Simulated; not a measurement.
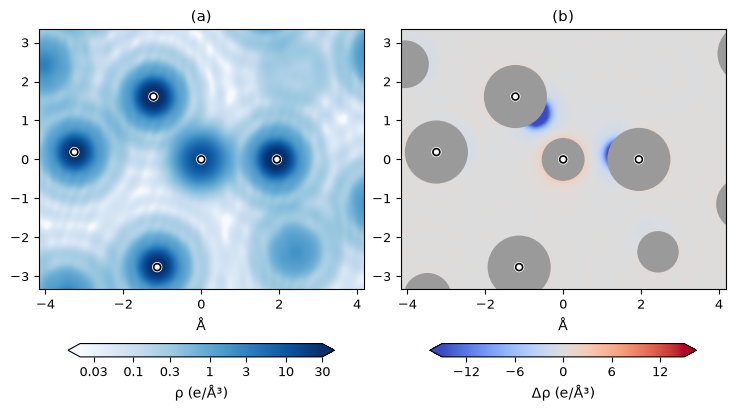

A point defect in Ge, in a 48-site supercell (relaxed): (a) valence pseudo-density and (b) its difference from the perfect crystal, on a plane through the defect site (centre) and two of its neighbours; periodic copies of the defect may show near the edges. Circles mark nuclei; grey discs cover the cores in (b).

Host space group P4_32_12; k mesh 2×2×2, Gaussian smearing of 0.05 eV; spin-polarised. The defect started at one place with small seeded moments; other sites and spin states weren't tried.

These are results of DFT PBE, scalar-relativistic, plane waves, PAW, not measurements.

Which defect is it: interstitial Li, interstitial F or a germanium vacancy?

Answer. Interstitial F: the cell holds an extra atom off the host sites. Counted by group (filled d shells left out), the cell holds 7 valence electrons more than the perfect one, and no moment. The electron count is odd, yet no moment remains: both spins share partly filled bands (by smearing, or filled at some k-points only), which isn't shown to be the ground state.

Time and hardware: 3 timed runs behind this (inputs of 48 to 49 atoms) took 33 s to 36 min of wall time each, on 8 threads of Arm Neoverse N1. Launch command: `dft run input.yaml --threads 8 --pin off --max-ram 16384MiB --backend cpu --events-out ev --progress --plain --runs-dir out`. The machines were shared with other jobs. The program was a development build.
